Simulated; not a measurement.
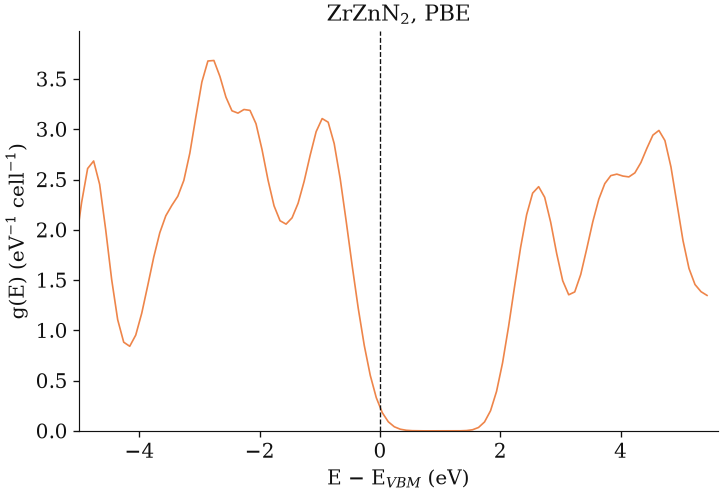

Density of states. Energies are counted from the top of the valence band. The DOS curve is built from the levels of the k mesh with Gaussians 0.55 eV wide, which also blur the band edges; ripples of that width can come from the mesh.

The material is ZrZnN2, space group P3m1 (No. 156), 4 atoms in the cell, relaxed with r2SCAN; a = 3.279 Å, c = 5.275 Å (hexagonal axes).

Computed with an electronic-structure code: PBE, built-in PAW set, no spin polarisation, no spin-orbit coupling, 12×12×6 k mesh, 420 eV cutoff, Fermi-Dirac smearing of 0.02 eV.

**Metal or insulator, going by the density of states?**

There is a gap; over the k points computed it is 2.11 eV (indirect; the smallest direct gap on the k mesh is 2.69 eV).

LDA, GGA and most meta-GGA functionals understate gaps. The cell comes from a database of computed structures, and whether it is the stable form of this composition wasn't checked.

Timing: the PBE band structure behind this (4 atoms in its input) took 15 s on 2 threads of Arm Neoverse N1, with a peak memory of 0.43 GiB. The host was shared with other jobs. The program was a development build.
